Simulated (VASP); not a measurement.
Run report: HfO2, single-point calculation at one volume of an equation of state (part 2 of 2)

HfO2 (Pnma, 12 atoms in the cell); Kohn-Sham DFT of a periodic cell, PBE, VASP PAW PBE potentials, recommended, no spin polarisation (VASP 6.6.1); cutoff 520 eV, 5×8×4 k-mesh, fermi-dirac of 0.05 eV. The structure derives from a Materials Project entry. Its volume is 1.02 times that of the source entry. It belongs to a series of runs on one base structure; here: volume scaled by 1.02.

Geometry of the input (Å; fractional positions):
```
5.5932  0.0000  0.0000
0.0000  3.3557  0.0000
0.0000  0.0000  6.5481
Hf 0.7487  0.7500  0.6079
Hf 0.2513  0.2500  0.3921
Hf 0.2487  0.7500  0.8921
Hf 0.7513  0.2500  0.1079
O  0.6395  0.2500  0.4234
O  0.3605  0.7500  0.5766
O  0.1395  0.2500  0.0766
O  0.8605  0.7500  0.9234
O  0.5208  0.2500  0.8415
O  0.4792  0.7500  0.1585
O  0.0208  0.2500  0.6585
O  0.9792  0.7500  0.3415
```

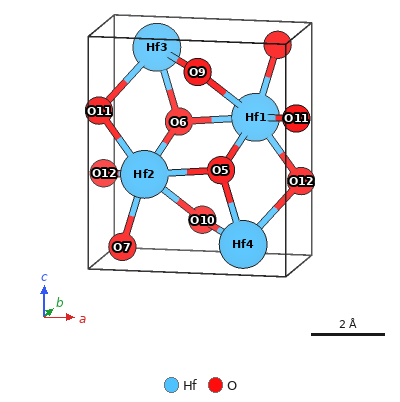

*The structure (ball-and-stick view of the cell of the calculation, seen slightly off an axis; atoms are numbered from 1 in the order of the input).*

**Parts of OUTCAR, continued**
```
 k-point     3 :       0.4000    0.0000    0.0000
  band No.  band energies     occupation
      1     -25.3818      2.00000
      2     -25.3759      2.00000
      3     -25.2252      2.00000
      4     -25.0763      2.00000
      5     -25.0009      2.00000
      6     -24.9826      2.00000
      7     -24.9796      2.00000
      8     -24.9790      2.00000
      9     -24.9586      2.00000
     10     -24.9542      2.00000
     11     -24.9341      2.00000
     12     -24.9259      2.00000
     13     -13.5635      2.00000
     14     -13.0748      2.00000
     15     -12.2279      2.00000
     16     -12.0205      2.00000
     17     -11.8766      2.00000
     18     -11.8352      2.00000
     19     -11.4568      2.00000
     20     -11.4025      2.00000
     21      -0.5793      2.00000
     22      -0.3935      2.00000
     23      -0.3409      2.00000
     24      -0.3367      2.00000
     25       0.2416      2.00000
     26       0.3178      2.00000
     27       0.6307      2.00000
     28       0.8174      2.00000
     29       1.2714      2.00000
     30       1.3638      2.00000
     31       1.3774      2.00000
     32       1.4102      2.00000
     33       2.1687      2.00000
     34       2.5911      2.00000
     35       2.6421      2.00000
     36       2.7447      2.00000
     37       2.9031      2.00000
     38       3.0123      2.00000
     39       3.4915      2.00000
     40       3.5020      2.00000
     41       3.7268      2.00000
     42       4.0262      2.00000
     43       4.1250      2.00000
     44       4.3504      2.00000
     45       8.5667      0.00000
     46       8.8729      0.00000
     47       9.7572      0.00000
     48      10.0164      0.00000
     49      10.0261      0.00000
     50      10.1489      0.00000
     51      10.5509      0.00000
     52      10.7396      0.00000
     53      10.7850      0.00000
     54      10.8179      0.00000
     55      11.3485      0.00000
     56      11.3740      0.00000

 k-point     4 :       0.0000    0.1250    0.0000
  band No.  band energies     occupation
      1     -25.3929      2.00000
      2     -25.2639      2.00000
      3     -25.2202      2.00000
      4     -25.1212      2.00000
      5     -25.0755      2.00000
      6     -25.0596      2.00000
      7     -25.0288      2.00000
      8     -24.9942      2.00000
      9     -24.9668      2.00000
     10     -24.9667      2.00000
     11     -24.9302      2.00000
     12     -24.8943      2.00000
     13     -13.9478      2.00000
     14     -12.4985      2.00000
     15     -12.4140      2.00000
     16     -12.0287      2.00000
     17     -11.7168      2.00000
     18     -11.6109      2.00000
     19     -11.5963      2.00000
     20     -11.4583      2.00000
     21      -0.5965      2.00000
     22      -0.3111      2.00000
     23      -0.2760      2.00000
     24      -0.1503      2.00000
     25      -0.0228      2.00000
     26       0.7285      2.00000
     27       0.9377      2.00000
     28       0.9453      2.00000
     29       1.0635      2.00000
     30       1.3429      2.00000
     31       1.3761      2.00000
     32       1.6542      2.00000
     33       1.6716      2.00000
     34       2.0422      2.00000
     35       2.3098      2.00000
     36       2.7439      2.00000
     37       2.8741      2.00000
     38       3.1735      2.00000
     39       3.4025      2.00000
     40       3.6316      2.00000
     41       3.7403      2.00000
     42       4.0944      2.00000
     43       4.1146      2.00000
     44       4.4258      2.00000
     45       8.0142      0.00000
     46       8.8979      0.00000
     47       9.0221      0.00000
     48       9.8507      0.00000
     49      10.2286      0.00000
     50      10.3622      0.00000
     51      10.5016      0.00000
     52      10.9920      0.00000
     53      11.0270      0.00000
     54      11.2188      0.00000
     55      11.3450      0.00000
     56      11.3752      0.00000

 k-point     5 :       0.2000    0.1250    0.0000
  band No.  band energies     occupation
      1     -25.3623      2.00000
      2     -25.3140      2.00000
      3     -25.2660      2.00000
      4     -25.0753      2.00000
      5     -25.0394      2.00000
      6     -25.0245      2.00000
      7     -25.0214      2.00000
      8     -24.9894      2.00000
      9     -24.9848      2.00000
     10     -24.9763      2.00000
     11     -24.9392      2.00000
     12     -24.9246      2.00000
     13     -13.8082      2.00000
     14     -12.6348      2.00000
     15     -12.3416      2.00000
     16     -12.0157      2.00000
     17     -11.7765      2.00000
     18     -11.7056      2.00000
     19     -11.5601      2.00000
     20     -11.4445      2.00000
     21      -0.5589      2.00000
     22      -0.4935      2.00000
     23      -0.4324      2.00000
     24      -0.0369      2.00000
     25      -0.0236      2.00000
     26       0.6439      2.00000
     27       0.6872      2.00000
     28       0.7522      2.00000
     29       1.2753      2.00000
     30       1.3512      2.00000
     31       1.5024      2.00000
     32       1.6807      2.00000
     33       1.8134      2.00000
     34       2.2458      2.00000
     35       2.4924      2.00000
     36       2.7550      2.00000
     37       3.0831      2.00000
     38       3.0949      2.00000
     39       3.2981      2.00000
     40       3.4771      2.00000
     41       3.6837      2.00000
     42       3.7579      2.00000
     43       4.3762      2.00000
     44       4.4320      2.00000
     45       8.2512      0.00000
     46       9.0146      0.00000
     47       9.3671      0.00000
     48       9.8346      0.00000
     49      10.2527      0.00000
     50      10.4150      0.00000
     51      10.4940      0.00000
     52      10.6410      0.00000
     53      10.9127      0.00000
     54      11.2607      0.00000
     55      11.2867      0.00000
     56      11.3514      0.00000

 k-point     6 :       0.4000    0.1250    0.0000
  band No.  band energies     occupation
      1     -25.3626      2.00000
      2     -25.3599      2.00000
      3     -25.2220      2.00000
      4     -25.0915      2.00000
      5     -25.0377      2.00000
      6     -25.0055      2.00000
      7     -24.9958      2.00000
      8     -24.9793      2.00000
      9     -24.9781      2.00000
     10     -24.9722      2.00000
     11     -24.9609      2.00000
     12     -24.9563      2.00000
     13     -13.4411      2.00000
     14     -12.9885      2.00000
     15     -12.1827      2.00000
     16     -12.0211      2.00000
     17     -11.8601      2.00000
     18     -11.8534      2.00000
     19     -11.5055      2.00000
     20     -11.4588      2.00000
     21      -0.6985      2.00000
     22      -0.6846      2.00000
     23      -0.4230      2.00000
     24      -0.2633      2.00000
     25       0.3043      2.00000
     26       0.5055      2.00000
     27       0.5604      2.00000
     28       0.5807      2.00000
     29       1.2314      2.00000
     30       1.4059      2.00000
     31       1.7427      2.00000
     32       1.9581      2.00000
     33       1.9999      2.00000
     34       2.4383      2.00000
     35       2.5181      2.00000
     36       2.5652      2.00000
     37       2.8017      2.00000
     38       2.9804      2.00000
     39       3.4186      2.00000
     40       3.5821      2.00000
     41       3.7877      2.00000
     42       3.9673      2.00000
     43       4.2231      2.00000
     44       4.3100      2.00000
     45       8.6981      0.00000
     46       8.9989      0.00000
     47       9.8091      0.00000
     48       9.8950      0.00000
     49      10.2576      0.00000
     50      10.3177      0.00000
     51      10.5724      0.00000
     52      10.6388      0.00000
     53      10.8496      0.00000
     54      11.0980      0.00000
     55      11.3798      0.00000
     56      11.4624      0.00000

 [... further k-points ...]

------------------------ aborting loop because EDIFF is reached ----------------------------------------

  FORCE on cell =-STRESS in cart. coord.  units (eV):
  Direction    XX          YY          ZZ          XY          YZ          ZX
  --------------------------------------------------------------------------------------
  -------------------------------------------------------------------------------------
  Total       -4.3070459     -4.2175972     -4.3904612     -0.0000000      0.0000000      0.0000000
  in kB      -56.1483158    -54.9822284    -57.2357495     -0.0000000      0.0000000      0.0000000
  external PRESSURE =     -56.1220979 kB  Pullay stress =       0.0000000 kB

 VOLUME and BASIS-vectors are now :
 -----------------------------------------------------------------------------
  energy-cutoff  :      520.00
  volume of cell :      122.90
      direct lattice vectors                 reciprocal lattice vectors
     5.593193390  0.000000000  0.000000000     0.178788740  0.000000000  0.000000000
     0.000000000  3.355674445  0.000000000     0.000000000  0.298002687  0.000000000
     0.000000000  0.000000000  6.548075693     0.000000000  0.000000000  0.152716622

 POSITION                                       TOTAL-FORCE (eV/Angst)
 -----------------------------------------------------------------------------------
      4.18752      2.51676      3.98039         0.038790      0.000000     -0.118496
      1.40567      0.83892      2.56769        -0.038790     -0.000000      0.118496
      1.39093      2.51676      5.84173         0.038790      0.000000      0.118496
      4.20227      0.83892      0.70635        -0.038790     -0.000000     -0.118496
      3.57684      0.83892      2.77246        -0.011902      0.000000      0.007481
      2.01635      2.51676      3.77562         0.011902     -0.000000     -0.007481
      0.78024      0.83892      0.50158        -0.011902      0.000000     -0.007481
      4.81295      2.51676      6.04649         0.011902      0.000000      0.007481
      2.91290      0.83892      5.50990        -0.019825      0.000000      0.124411
      2.68029      2.51676      1.03818         0.019825      0.000000     -0.124411
      0.11630      0.83892      4.31222        -0.019825     -0.000000     -0.124411
      5.47689      2.51676      2.23586         0.019825     -0.000000      0.124411
 -----------------------------------------------------------------------------------
    total drift:                                0.000000      0.000000      0.000000

  FREE ENERGIE OF THE ION-ELECTRON SYSTEM (eV)
  ---------------------------------------------------
  free  energy   TOTEN  =      -120.3403833344 eV

  energy  without entropy=     -120.3403833343  energy(sigma->0) =     -120.34038333
```

**CONTCAR**
```
HfO2
   1.00000000000000
     5.5931933902999997    0.0000000000000000    0.0000000000000000
     0.0000000000000000    3.3556744447000000    0.0000000000000000
     0.0000000000000000    0.0000000000000000    6.5480756926000003
  Hf              O
     4     8
Direct
     0.7486820000000023    0.7500000000000000    0.6078710000000029
     0.2513179999999977    0.2500000000000000    0.3921289999999971
     0.2486820000000023    0.7500000000000000    0.8921289999999971
     0.7513179999999977    0.2500000000000000    0.1078710000000029
     0.6394990000000007    0.2500000000000000    0.4234000000000009
     0.3605009999999993    0.7500000000000000    0.5765999999999991
     0.1394990000000007    0.2500000000000000    0.0765999999999991
     0.8605009999999993    0.7500000000000000    0.9234000000000009
     0.5207940000000022    0.2500000000000000    0.8414530000000013
     0.4792059999999978    0.7500000000000000    0.1585469999999987
     0.0207940000000022    0.2500000000000000    0.6585469999999987
     0.9792059999999978    0.7500000000000000    0.3414530000000013

  0.00000000E+00  0.00000000E+00  0.00000000E+00
  0.00000000E+00  0.00000000E+00  0.00000000E+00
  0.00000000E+00  0.00000000E+00  0.00000000E+00
  0.00000000E+00  0.00000000E+00  0.00000000E+00
  0.00000000E+00  0.00000000E+00  0.00000000E+00
  0.00000000E+00  0.00000000E+00  0.00000000E+00
  0.00000000E+00  0.00000000E+00  0.00000000E+00
  0.00000000E+00  0.00000000E+00  0.00000000E+00
  0.00000000E+00  0.00000000E+00  0.00000000E+00
  0.00000000E+00  0.00000000E+00  0.00000000E+00
  0.00000000E+00  0.00000000E+00  0.00000000E+00
  0.00000000E+00  0.00000000E+00  0.00000000E+00
```

**Summary**

- outcome: converged
- space group (tolerance 0.01 Å): Pnma (62)
- electrons treated: 88
- free energy: −120.3404 eV
- Fermi energy: 5.620 eV
- gap on the k-point mesh: 3.36 eV
- pressure: −5.61 GPa
- largest force (length of the vector): 0.126 eV/Å
- hardware: 1 thread of Intel Xeon (Sapphire Rapids), 192 GiB of memory available, shared host

**Remarks**

Spin–orbit coupling is left out, which matters for Hf. The cell is under a tension of 5.6 GPa at this level, so it is not at its volume of zero pressure.
